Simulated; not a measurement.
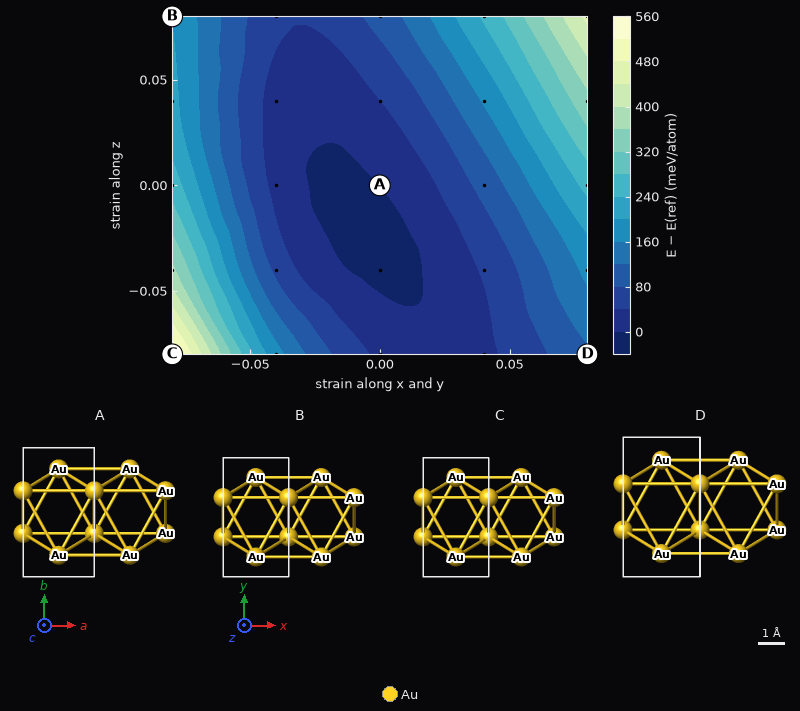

Solid Au (Cmcm): the cell is strained equally along x and y and separately along z, with the atoms kept at their fractional coordinates. x, y and z are the Cartesian axes of the input. The map is interpolated between the computed points (dots). The lettered frames are marked on it. A ball-and-stick model of the conventional cell (2 times the calculation's cell), repeated 2 × 1 × 1 with one cell outlined, seen along the c axis. Lengths and directions refer to the drawn axes.

Theory: DFT PBEsol, scalar-relativistic, plane waves, PAW. (plane-wave cutoff 420 eV; k-point mesh 20 × 20 × 10; occupations gaussian; smearing width 0.15 eV; no spin polarisation). Energies (free energies at the smearing named) are counted from the cell as listed in its source, which wasn't relaxed.

Where is the lowest point of the map, and what else does it tell?

Answer. In pairs of (strain along x and y; strain along z): the lowest computed point lies at (0.000, −0.040) (−8 meV/atom), the highest at (−0.080, −0.080) (554 meV/atom). The valley is tilted: raising the in-plane strain is made harder by raising the strain along z (cross term 0.66 of the geometric mean of the two curvatures). Over the ranges scanned the energy rises more along the first axis, the in-plane strain. The pressure runs from −20.8 GPa at (0.080, 0.080) to 69.0 GPa at (−0.080, −0.080). The frames lie at A (0.000, 0.000): 0 meV/atom, B (−0.080, 0.080): 199 meV/atom, C (−0.080, −0.080): 554 meV/atom, D (0.080, −0.080): 113 meV/atom.

Time and hardware: 25 of the runs behind this (PBEsol single point; inputs of 2 atoms) needed 7.6 to 23 s of wall time each (median 10 s), on one thread of Intel Xeon 6975P-C (Granite Rapids) or virtual AMD Turin (Zen 5). Launch command: `dft run input.yaml --threads 1 --pin off --max-ram 2560MiB --backend cpu --events-out ev --progress --plain --runs-dir out`. The hosts were shared, and the program was a development build.
